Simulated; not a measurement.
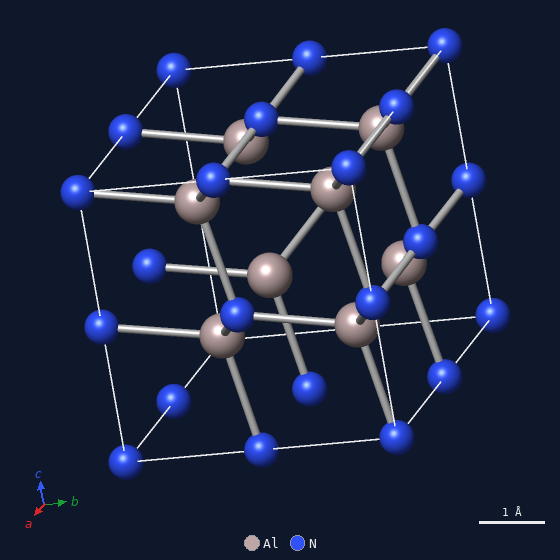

Crystal structure, ball-and-stick style, seen slightly off an axis. The outline marks the supercell. The host is AlN, in a cell of 16 sites, and the cell is neutral.

What kind of defect was put in?

A nitrogen vacancy. Around the empty site lie four Al at about 1.9 Å.

Method: DFT PBE, scalar-relativistic, plane waves, PAW; a kinetic-energy cutoff of 420 eV, a 4×4×4 k-point mesh, Gaussian smearing of 0.01 eV, collinear spins.

Does the defective cell carry a moment?

No net moment in this solution; with an odd number of electrons that comes from partly filled bands.

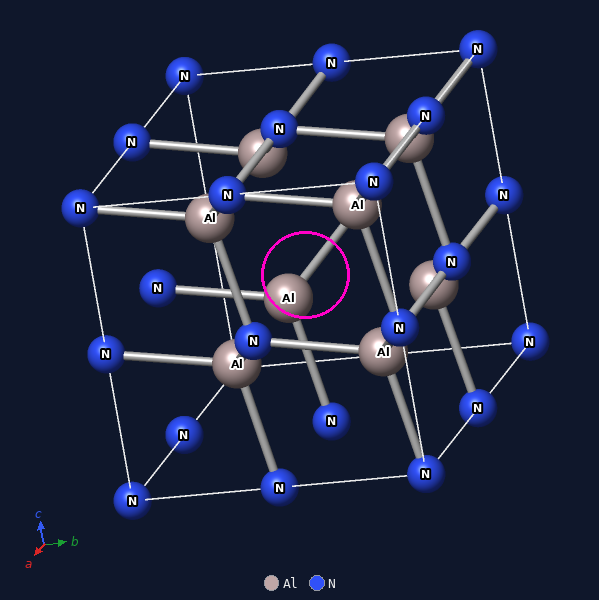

The same cell with a ring at the defect's site.

The atoms were relaxed in the host's cell with DFT PBE, scalar-relativistic, plane waves, PAW.

Timing: the PBE relaxation behind this (15 atoms in its input) took 12 s of wall time on 4 threads of Arm Neoverse V2, with a peak memory of 0.53 GiB. The machine was shared, and the program was a development build.
